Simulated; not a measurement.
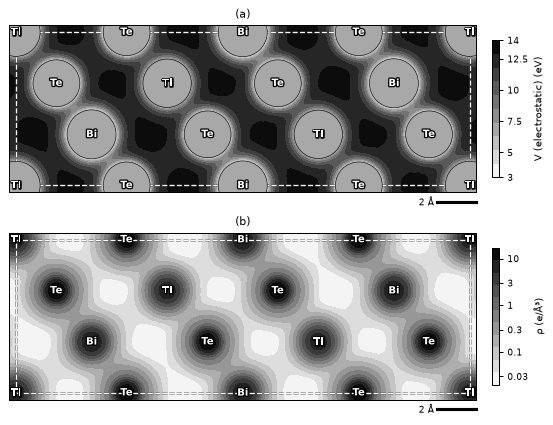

*TlBiTe2. (a) electrostatic potential (local pseudopotential plus Hartree) felt by an electron; (b) valence charge density (pseudo) on the (110) plane of the conventional cell. Grey discs cover the atomic cores in the potential map.*

Space group R-3m.

The calculation used DFT, PBEsol, PAW with the program's default frozen-core files, scalar-relativistic; relaxation of atoms.

In a PAW calculation such maps are meaningful between the atoms, not at the nuclei.

```cif
data_structure
_symmetry_space_group_name_H-M 'P 1'
_symmetry_Int_Tables_number 1
_cell_length_a 4.4553
_cell_length_b 4.4553
_cell_length_c 22.8432
_cell_angle_alpha 90.000
_cell_angle_beta 90.000
_cell_angle_gamma 120.000
_cell_volume 392.68
loop_
_atom_site_label
_atom_site_type_symbol
_atom_site_fract_x
_atom_site_fract_y
_atom_site_fract_z
_atom_site_occupancy
Tl1 Tl 0.00000 0.00000 0.00000 1
Tl2 Tl 0.66667 0.33333 0.33333 1
Tl3 Tl 0.33333 0.66667 0.66667 1
Bi1 Bi 0.33333 0.66667 0.16667 1
Bi2 Bi 0.00000 0.00000 0.50000 1
Bi3 Bi 0.66667 0.33333 0.83333 1
Te1 Te 0.66667 0.33333 0.08927 1
Te2 Te 0.33333 0.66667 0.42260 1
Te3 Te 0.00000 0.00000 0.75594 1
Te4 Te 0.00000 0.00000 0.24406 1
Te5 Te 0.66667 0.33333 0.57740 1
Te6 Te 0.33333 0.66667 0.91073 1
```

Q: Describe what can be read from this map.

A:
- Atoms in the plane: Tl, Bi and Te.
- Bi–Te (3.12 Å): ρ at the midpoint is about 0.26 e/Å³.
- Tl–Te (3.28 Å): the density is about 0.17 e/Å³ at the midpoint.
- Between the atoms the lowest density in this plane is 0.02 e/Å³.
- Outside the cores the potential energy rises away from the atoms and is highest about 2.7 Å from the nearest atoms; its zero is arbitrary.

Timing: the PBEsol relaxation behind this (4 atoms in its input) took 27 s of wall time on one thread of Intel Xeon 6975P-C (Granite Rapids), with a peak memory of 0.61 GiB. Command: `dft run input.yaml --threads 1 --pin off --max-ram 3072MiB --backend cpu --events-out ev --progress --plain --runs-dir out`. The host was shared, so the time is rough. The program was a development build.
